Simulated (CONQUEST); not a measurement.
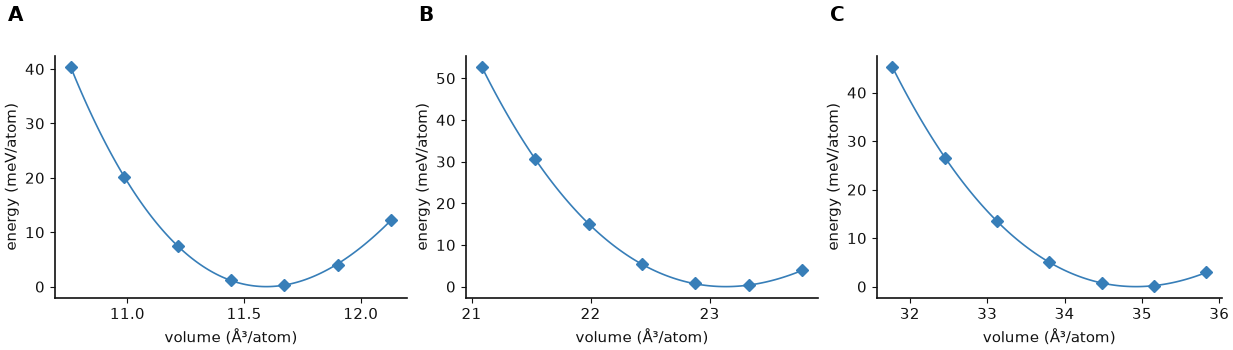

Each panel shows the energy against volume for one of these solids: GaN, F-43m (No. 216); Sn, Fd-3m (No. 227); SnS₂, P-3m1 (No. 164).

Computed with CONQUEST 1.3: DFT in numerical atomic orbitals with pseudopotentials, no spin polarisation; energies at scaled volumes of the given cell, shape and fractions fixed, counted from the fit's minimum, third-order Birch-Murnaghan fit. Level: PBEsol.

**Which panel belongs to which solid?**

A is GaN (energy from 0.28 meV/atom to 40.40 meV/atom, V0 11.6 Å³/atom, B0 177 GPa); B is SnS₂ (energy from 0.27 meV/atom to 52.75 meV/atom, V0 23.14 Å³/atom, B0 74.8 GPa); C is Sn (energy from 0.05 meV/atom to 45.32 meV/atom, V0 34.92 Å³/atom, B0 41.8 GPa).

For SnS₂, limits of the calculation: the atomic fractions, and in a volume scan the shape, are frozen while scaling, which makes layered, chain and framework solids too stiff.

Cost: 3 timed runs behind this (PBEsol equation of state) took 4.9 to 14 min of wall time each, on one thread of various Intel Xeon processors. The hosts were shared with other jobs.
